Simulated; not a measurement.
The coordinates of a crystal:

```
CELL_PARAMETERS angstrom
4.16486 0.00000 0.00000
-2.08243 3.60687 0.00000
0.00000 0.00000 5.10089
ATOMIC_POSITIONS crystal
Zn 0.00000 0.00000 0.00000
Cu 0.00000 0.00000 0.51960
Zn 0.66667 0.33333 0.33333
Cu 0.66667 0.33333 0.85294
Zn 0.33333 0.66667 0.66667
Cu 0.33333 0.66667 0.18627
```

> What would you see if this were drawn?

The formula is ZnCu. Its lattice is rhombohedral (trigonal R), its space group R3m (No. 160). The cell has 6 atoms, namely 3 Zn, 3 Cu. Zn bonds to eight Cu in a distorted cubic arrangement at 2.45 to 2.65 Å. Each Cu atom is coordinated by eight Zn in a distorted cubic arrangement at 2.45 to 2.65 Å. The bonds build a three-dimensional framework.

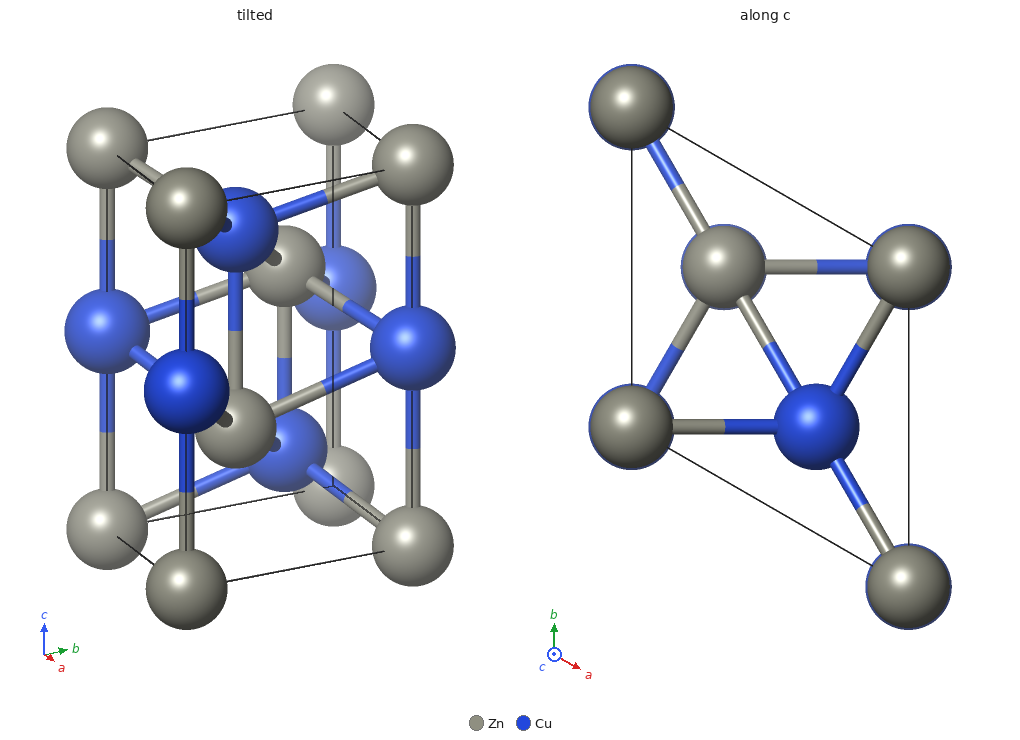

Crystal structure, ball-and-stick style, seen slightly off an axis and along the c axis. The conventional unit cell is outlined; an atom on or near a face, edge or corner is repeated at each equivalent position.

The model was built from a structure as deposited in the Crystallography Open Database. The cell was then strained or its atoms displaced on purpose. A calculation with the program used it as input.

Cost: the r2SCAN single point behind this (2 atoms in its input) took 88 s on one thread (processor not recorded). The program was a development build.
